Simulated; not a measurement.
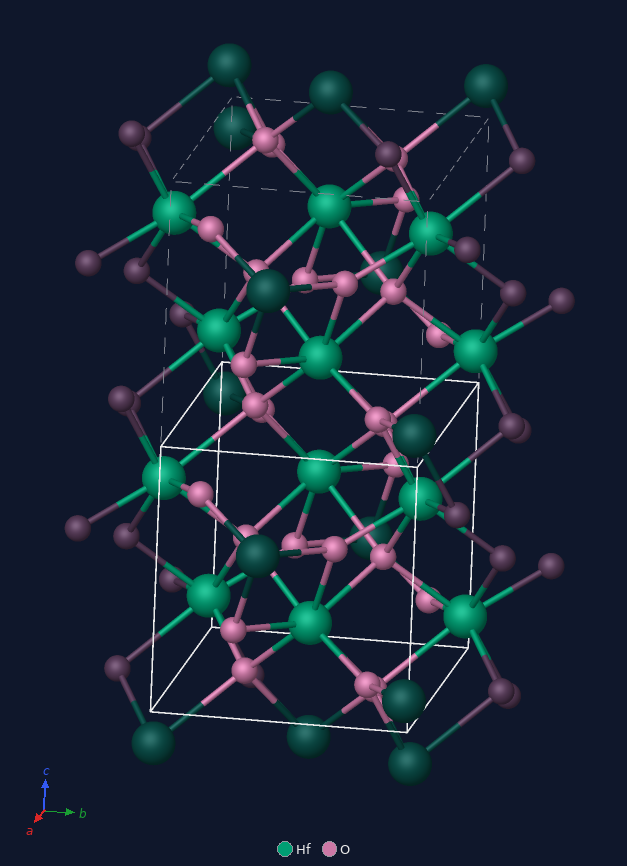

The crystal in a ball-and-stick representation, seen slightly off an axis. A 1×1×2 array of cells is drawn; the conventional unit cell has the solid edges. Bonds that leave the box are completed with the atoms at their other ends, in fainter colours.

HfO2, space group P2_1/c (No. 14), a = 5.22 Å, b = 5.29 Å, c = 5.40 Å, α = 90.00°, β = 99.46°, γ = 90.00°.

Setup: unnamed code, DFT, HSE06, plane waves, PAW; 420 eV cutoff, k-points about 0.31 Å⁻¹ apart, no spin polarisation.

Classify it as metallic or gapped, with the value.

Answer. An insulator at this level, with a gap of 5.71 eV, indirect; the smallest direct gap is 5.79 eV.

Give the pressure and its sign.

Answer. The computed pressure is -11.5 GPa (stretched: it would shrink). The stress isn't hydrostatic: its largest component is 12.9 GPa in size.

Source of the structure: a structure listed in the Materials Project. The cell was then strained or its atoms displaced on purpose. It went into a calculation with the program.

At this level of theory the cell isn't at rest (stretched, at -11 GPa), so its distances can differ from those at equilibrium, the more so the softer the solid.

Timing: the HSE06 single point behind this (12 atoms in its input) took 1.7 min (wall time) on one NVIDIA H100 GPU, with 2 threads of AMD EPYC 7R13 (Zen 3). The host was shared with other jobs. The program was a development build.
